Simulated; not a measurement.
Crystal: B₆As, coordinates from a relaxation with DFT PBE, scalar-relativistic, plane waves, PAW; the starting structure was generated, so it need not be a known form of this composition.

```yaml
crystal:
  lattice:
    - [5.45777, 0.00000, 0.00000]
    - [-2.72888, 4.72656, 0.00000]
    - [0.00000, 0.00000, 3.71778]
  atoms:
    - { symbol: B, position: [0.35165, 0.00000, 0.00000] }
    - { symbol: B, position: [0.00000, 0.35165, 0.00000] }
    - { symbol: B, position: [0.64835, 0.64835, 0.00000] }
    - { symbol: B, position: [0.64835, 0.00000, 0.00000] }
    - { symbol: B, position: [0.00000, 0.64835, 0.00000] }
    - { symbol: B, position: [0.35165, 0.35165, 0.00000] }
    - { symbol: As, position: [0.00000, 0.00000, 0.00000] }
```

### What does its first Brillouin zone look like, and which path through it is standard?

It has a primitive hexagonal lattice (hP; extended symbol hP2). The zone is a hexagonal prism in its combinatorial type: 8 faces (6 with 4 edges, 2 with 6 edges), 18 edges, 12 vertices. Path: Γ–M–K–Γ–A–L–H–A | L–M | H–K.

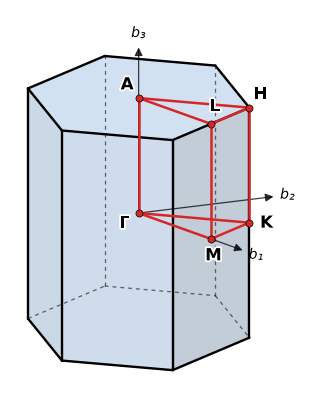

Labels and path follow the convention of Hinuma et al. (2017), as computed by seekpath; the arrows show the directions of the reciprocal primitive vectors b₁, b₂, b₃, in which coordinates are given; lengths include the factor 2π.

```tsv
point	k₁	k₂	k₃	length of k (1/Å)
Γ	0	0	0	0.000
A	0	0	1/2	0.845
K	1/3	1/3	0	0.767
H	1/3	1/3	1/2	1.142
M	1/2	0	0	0.665
L	1/2	0	1/2	1.075
```

The PBE cell relaxation behind this (7 atoms in its input) needed 40 s (wall time) on one thread of Arm Neoverse V1, with a peak memory of 0.44 GiB. Launch command: `dft run input.yaml --threads 1 --pin off --max-ram 2048MiB --backend cpu --events-out ev --progress --plain --runs-dir out`. The host was shared with other jobs. The program was a development build.
